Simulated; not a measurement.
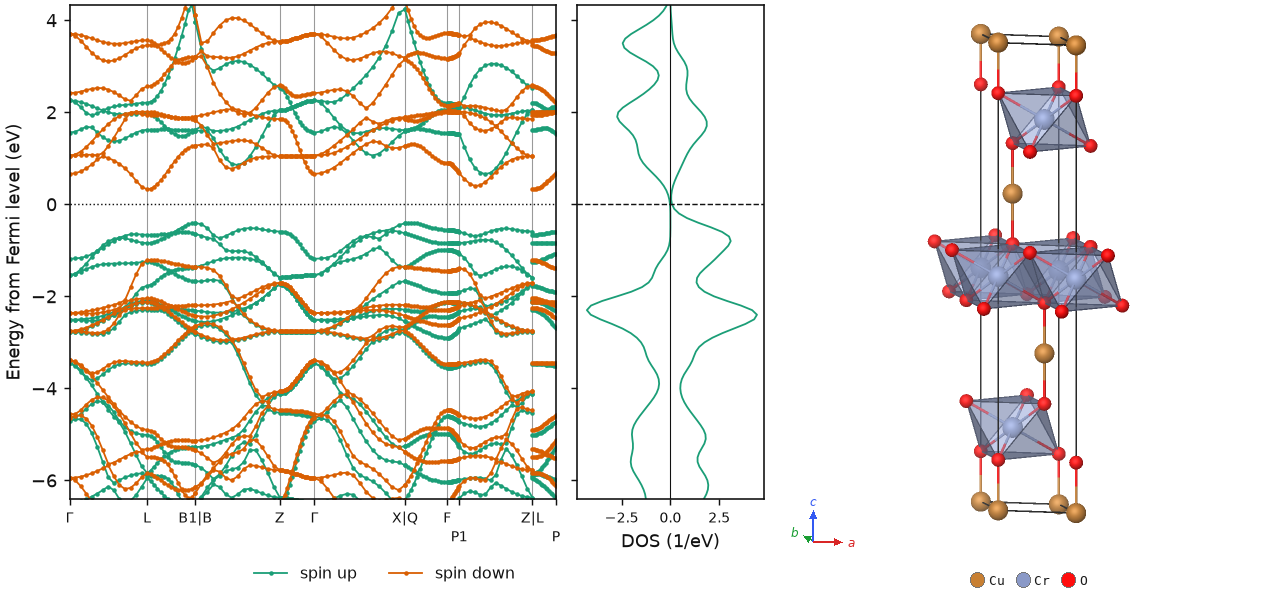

Band structure and density of states, beside the structure. Energies are counted from the Fermi level. Spin-down states are drawn negative. The DOS curve is built from the levels of the k mesh with Gaussians 0.55 eV wide, which also blur the band edges; ripples of that width can come from the mesh.

The material is CrCuO₂, space group R-3m (No. 166), 4 atoms in the primitive cell; a = 2.973 Å, c = 17.100 Å (hexagonal axes).

Level of theory: LDA, built-in PAW, collinear spin, ferromagnetic start, no spin-orbit coupling, 10×10×10 k mesh, 420 eV cutoff, Fermi-Dirac smearing of 0.05 eV.

**Is there a gap? Give its size, its kind and where the band edges lie.**

The material is gapped. The gap along this path is 0.73 eV and indirect, from the valence-band top between Q and F to the conduction-band bottom at L; the smallest direct gap within one spin is 1.27 eV, between P1 and Z. The top filled level has spin up and the bottom empty one spin down.

**What do the unequal spin channels mean for the moment?**

The two spin channels differ: the cell has a net moment of 3.0 μB, with spin up in the majority.

The run ends ferromagnetic, with 3.00 μB a cell. The magnetic state is the one that this start led to; another may lie lower. The PAW data sets were made with another functional. LDA, GGA and most meta-GGA functionals understate gaps. The cell is at −10 GPa in this functional. In reduced coordinates of the cell that was run, L is (0.5, 0, 0), B1 is (0.5, 0.182, −0.182), B is (0.818, 0.5, 0.182), Z is (0.5, 0.5, 0.5), X is (0.341, 0, −0.341), Q is (0.659, 0.341, 0), F is (0.5, 0.5, 0), P1 is (0.659, 0.659, 0.182) and P is (0.818, 0.341, 0.341).

Time and hardware: a run of the LDA band structure behind this (4 atoms in its input) took 25 s (wall time) on one thread of Intel Xeon at 2.3 GHz, with a peak memory of 0.55 GiB. Launch command: `dft run input.yaml --threads 1 --pin off --max-ram 3584MiB --backend cpu --events-out ev --progress --plain --runs-dir out`. The host was shared, so the time is rough. The program was a development build.
